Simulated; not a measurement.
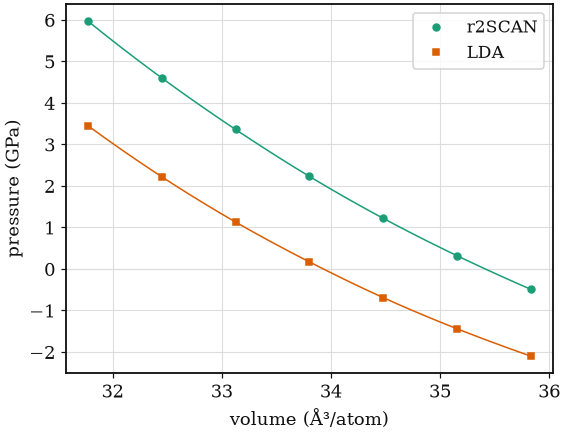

The plot gives the computed pressure against volume, with one curve for each functional, for Sn (space group Fd-3m).

Computed with an electronic-structure code: plane-wave DFT, no spin polarisation; energies at scaled volumes of the given cell, shape and fractions fixed, counted from the fit's minimum, third-order Birch-Murnaghan fit. All runs: no spin polarisation.

- k mesh: 7×7×7
- occupations: Fermi–Dirac
- smearing width: 0.05 eV
- potentials: built-in PAW

Settings that differ: r2SCAN: density cutoff 2000 eV, wave cutoff 500 eV; LDA: density cutoff 1680 eV, wave cutoff 420 eV.

Question: Order the curves by fitted equilibrium volume, smallest first.

Answer: LDA 33.929, r2SCAN 35.409 Å³/atom.

Question: Order the curves by fitted bulk modulus, smallest first.

Answer: r2SCAN 43.5, LDA 44.5 GPa.

Question: For r2SCAN: read off the course of the pressure.

Answer: It falls from 5.97 GPa at volume 31.77 Å³/atom to −0.49 GPa at 35.83 Å³/atom, and changes sign near 35.42 Å³/atom.

Question: For LDA: read off the course of the pressure.

Answer: It falls from 3.45 GPa at volume 31.77 Å³/atom to −2.10 GPa at 35.83 Å³/atom, and changes sign near 33.94 Å³/atom.

Wall times with 2 atoms in the input: LDA single point (7 runs), 0.89 to 1.3 s each; r2SCAN single point (7 runs), 2.4 to 2.9 s each; LDA equation of state, 7.4 s; r2SCAN equation of state, 18 s. They ran on 2 threads of Intel Xeon Platinum 8259CL (Skylake/Cascade Lake). This isn't a like-for-like benchmark. The hosts were shared, so the times are rough. The program was a development build.
